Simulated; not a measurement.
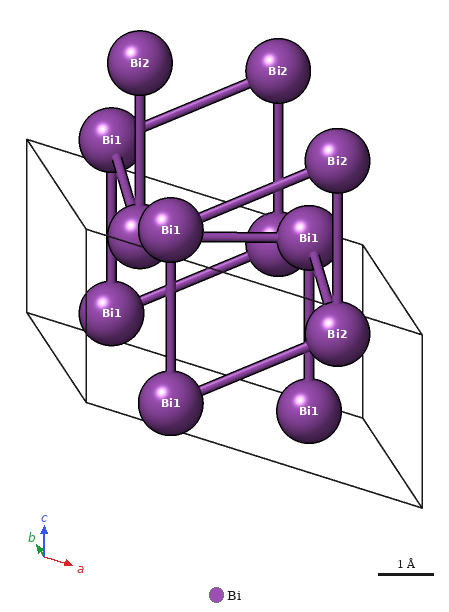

This is a crystal of Bi (set up in C2/m) in its unrelaxed database cell. Style: ball-and-stick. Shown: the conventional cell (2 times the calculation's cell), repeated 1 × 1 × 2 with one cell outlined, slightly off an axis. Lengths and directions refer to the drawn axes.

All numbers below come from DFT PBE, scalar-relativistic, plane waves, PAW. Set-up: plane-wave cutoff 420 eV; k-point mesh 10 × 10 × 14; occupations gaussian; smearing width 0.1 eV; no spin polarisation.

Now this is done to it. The cell is strained by +3.4 % along [1 0 3], −3.7 % along b, −4.0 % along [1 0 −1] (volume −4.4 %) and atoms are displaced by 0.10 Å relative to the cell: Bi2 0.10 Å roughly along −c. No relaxation follows.

Input file:
```yaml
crystal:
  lattice:
    - [3.231520808, -2.9408225, 0.07673444]
    - [3.231520808, 2.9408225, 0.07673444]
    - [-1.043702298, 0.0, 3.1454613105]
  atoms:
    - { symbol: Bi, position: [0.249836529, 0.249836529, 0.1776879618] }
    - { symbol: Bi, position: [0.750163471, 0.750163471, 0.8223120382] }
basis:
  ecutwfc: 420
kpoints:
  mp_grid: { grid: [10, 10, 14] }
hamiltonian:
  xc: pbe
scf:
  occupations: { method: gaussian, width: 0.1 }
output:
  forces: true
  stress: true
  eigenvalues: true
  populations: true
```

Q: Predict the response.

A: Some distances before and after: Bi–Bi 3.155 → 3.098 Å, Bi–Bi 3.207 → 3.168 Å, Bi–Bi 3.300 → 3.314 Å. The space group stays C2/m (No. 12). Energy change: +56.0 meV per atom. The pressure goes from 4.1 to 6.9 GPa. The principal stresses (compression positive) are 7.6 GPa along [3 0 −1], 7.2 GPa along b, 5.9 GPa roughly along [1 0 3]. The largest forces, 0.057 eV/Å, act on Bi1 and Bi2; on Bi2 it points along [−1 0 2]. The forces mostly point back along the displacements (cosine −0.88). It is metallic before and after.

The changed structure in the same view:

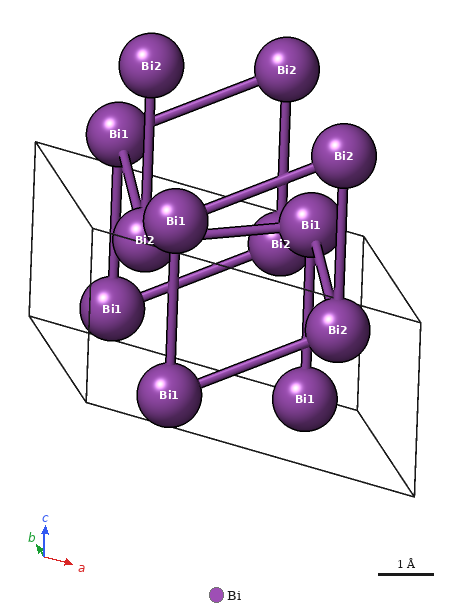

Timing: of two timed runs behind this (PBE single point; inputs of 2 atoms), the shorter needed 58 s of wall time and the longer 76 s, on one thread (processor not recorded). The program was a development build.
